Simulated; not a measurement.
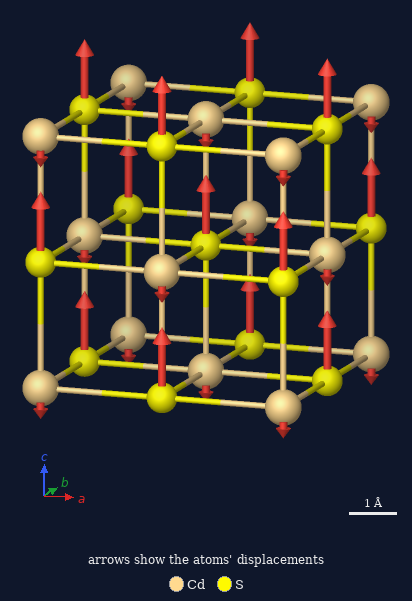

The lowest optical mode of solid CdS, space group Fm-3m (No. 225), at the zone centre. Displacements are drawn as red arrows; their common scale and sign are arbitrary. The picture is a ball-and-stick view of the conventional cell (4 times the calculation's cell), seen slightly off an axis. Lengths and directions refer to the drawn axes.

These are results of DFT PBE, scalar-relativistic, plane waves, PAW, not measurements.

Input
```yaml
crystal:
  lattice:
    - [0.0, 2.7474986741, 2.7474986741]
    - [2.7474986741, 0.0, 2.7474986741]
    - [2.7474986741, 2.7474986741, 0.0]
  atoms:
    - { symbol: Cd, position: [0.0, 0.0, 0.0] }
    - { symbol: S, position: [0.5, 0.5, 0.5] }
basis:
  ecutwfc: 420
kpoints:
  mp_grid: { grid: [12, 12, 12] }
hamiltonian:
  xc: pbe
scf:
  occupations: { method: fixed }
output:
  eigenvalues: true
phonons:
  method: dfpt
  dielectric: true
  rigid_motions: translations
  eigenvectors: true
```

Launched with:
```bash
dft run input.yaml --threads 1 --pin off --max-ram 2560MiB --backend cpu --events-out ev --progress --plain --runs-dir out
```

Frequencies are those without the non-analytic (LO–TO) term.

Question: Is this crystal at a minimum with respect to the drawn distortion?

Answer: Yes: this softest mode has a real frequency, and so have all others here. That speaks for this wave vector alone: the rest of the zone isn't judged here. This is the T₁u mode (triply degenerate; one member of the set is drawn) at 3.56 THz, the only optical level, infrared-active by symmetry. The S sublattice moves against the Cd sublattice, along c; it stretches short Cd–S bonds (2.75 Å); the kinetic energy is shared as S 78 %, Cd 22 %. Its infrared intensity is 25 (D/Å)²/amu for the set. The value is the transverse one; the longitudinal partner lies at 246 cm⁻¹.

Time and hardware: a run of the PBE phonon calculation behind this needed 4 min on one thread of Intel Xeon at 2.5 GHz (Skylake/Cascade Lake), with a peak memory of 0.88 GiB. The host was shared, and the program was a development build.
